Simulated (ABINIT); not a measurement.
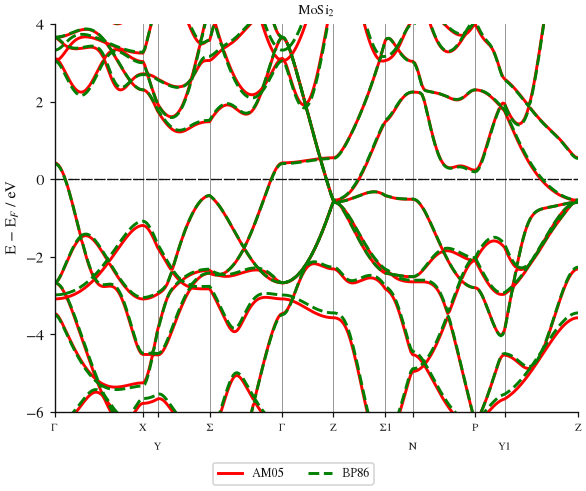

Band structures of MoSi₂, space group I4/mmm, 3 atoms in the primitive cell (a = 3.200 Å, c = 7.861 Å (tetragonal axes)), by two methods on the same cell. Each is counted from its own Fermi level.

What changes from one method to the other?

Answer. Both give a metal. Levels within 1 eV of the Fermi level differ by 0.01 eV on average and by 0.05 eV at most (between Y1 and Z).

Settings. AM05: JTH PAW PBE v2.0, no spin polarisation, no spin-orbit coupling, 12×12×12 k mesh, 408 eV cutoff, Fermi-Dirac smearing of 0.05 eV (ABINIT). BP86: JTH PAW PBE v2.0, no spin polarisation, no spin-orbit coupling, 12×12×12 k mesh, 408 eV cutoff, Fermi-Dirac smearing of 0.05 eV (ABINIT 10.8.3 (patched build)).

In reduced coordinates of the cell that was run, X is (−0.5, 0.5, 0), Y is (−0.5, 0.5, −0.083), Σ is (−0.291, 0.291, −0.291), Z is (0.5, 0.5, −0.5), Σ1 is (0.291, 0.709, −0.709), N is (0, 0.5, −0.5), P is (−0.25, 0.75, −0.25) and Y1 is (0.083, 0.917, −0.5). The cell is at 4 GPa in BP86 and −4 GPa in AM05. The PAW data sets were made with another functional.

Wall time of the runs with 3 atoms in the input: AM05 band structure, 7.9 min; BP86 band structure, 10 min. They ran on one thread of Arm Neoverse V1. Launch command: `abinit run.abi > log 2>&1`. The times give a sense of scale, and aren't a controlled comparison. The hosts were shared with other jobs.
